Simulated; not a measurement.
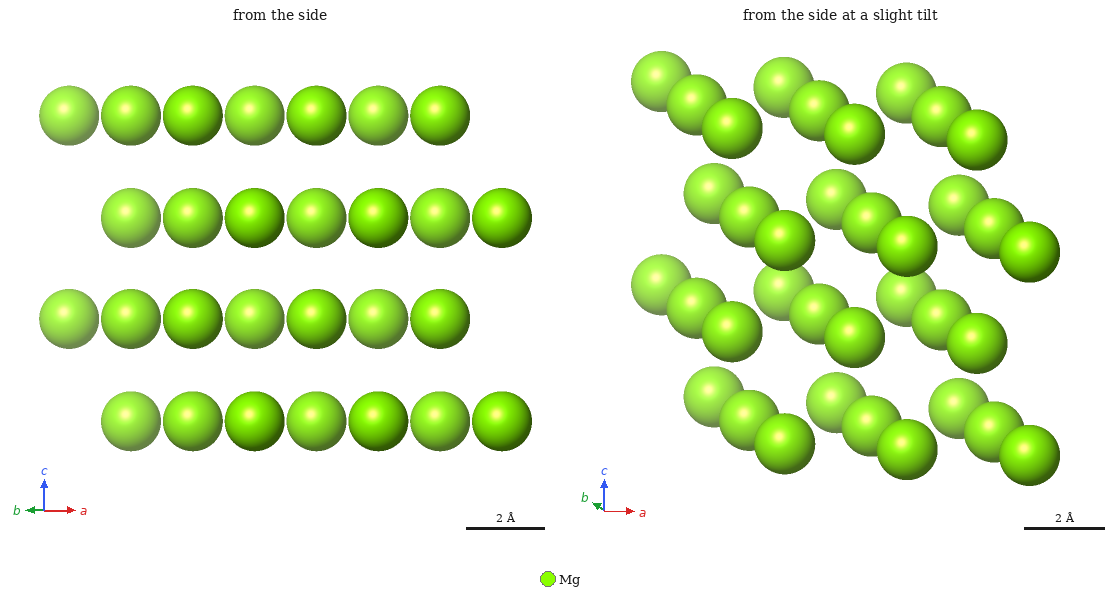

A spheres-only picture of a periodic slab, seen from the side and from the side at a slight tilt. The surface normal points up in side views; the vacuum is left out. 3×3 cells are drawn in the plane, with atoms at the edges repeated.

The cell holds 4 Mg. The slab was cut from bulk Mg (R-3m).

Q: What is its extent along the surface normal?

A: About 8 Å from the lowest to the highest atom.

Q: Give the sequence of planes from the top.

A: Four planes: Mg / Mg / Mg / Mg.

Q: What facet is shown?

A: (0 0 1).

Calculation details: DFT r2SCAN, scalar-relativistic, plane waves, PAW; wavefunction cutoff 500 eV, a 12×12×1 grid in reciprocal space, Gaussian smearing of 0.1 eV, no spin polarisation.

Q: Predict the work functions of both surfaces.

A: 3.92 eV on both faces.

The model was built from a structure based on an entry of the Materials Project, from which, or from its relaxed cell, a slab was cut. The atoms were relaxed in a fixed cell with the program, DFT r2SCAN, scalar-relativistic, plane waves, PAW.

Run time: the r2SCAN relaxation behind this (4 atoms in its input) took 47 s of wall time on one thread (processor not recorded). Command: `dft run input.yaml --threads 1 --pin off --max-ram 3072MiB --backend cpu --events-out ev --progress --plain --runs-dir out`. The program was a development build.
